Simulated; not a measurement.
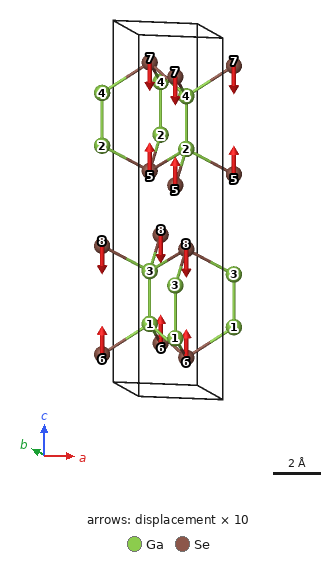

This is a relaxation of solid GaSe (built on the database_194 type) (coarse preliminary run). The starting structure is drawn; red arrows show the displacements (the part carried along by the change of the cell is left out), 10 times their true length.

Style: ball-and-stick. Shown: the cell of the calculation, slightly off an axis.

Case: structure reported for this formula (P6_3/mmc, No. 194).

These are results of DFT r2SCAN, scalar-relativistic, plane waves, PAW, not measurements. Set-up: plane-wave cutoff 500 eV; k-point mesh 6 × 6 × 1; occupations gaussian; smearing width 0.1 eV; no spin polarisation; cell and atoms relaxed; force threshold 0.04 eV/Å; at most 70 steps.

Q: Which element moves most?

A: Selenium: up to 0.13 Å, against 0.00 Å for gallium.

Q: What happened in the run?

A: The largest moves relative to the cell, 0.13 Å, are those of Se5, Se6, Se7 and Se8. Se5 goes along +c. Ga stays in place. The volume changes by +6.4 %, with a = b 3.742 → 3.774 Å (+0.8 %), c 15.919 → 16.652 Å (+4.6 %). Near-neighbour distances that change, for instance: Ga1–Ga3 2.324 → 2.438 Å, Ga1–Se6 2.484 → 2.465 Å. Bond angles that change, for instance: Se6–Ga1–Se6 97.7° → 99.9°, Ga1–Se6–Ga1 97.7° → 99.9°. The space group stays P6_3/mmc (No. 194). Over 3 accepted moves (4 points after the start) the energy falls by 26.8 meV per atom. Largest force component: 1.4 eV/Å at the start, 0.01 eV/Å at the end. The pressure goes from 0.83 to 0.04 GPa. At 1 point the geometry stayed and the basis and grid were re-selected for the new cell (energy shift of 0.4 meV per atom at most each time). The run took roughly 40 core-seconds on a shared host.
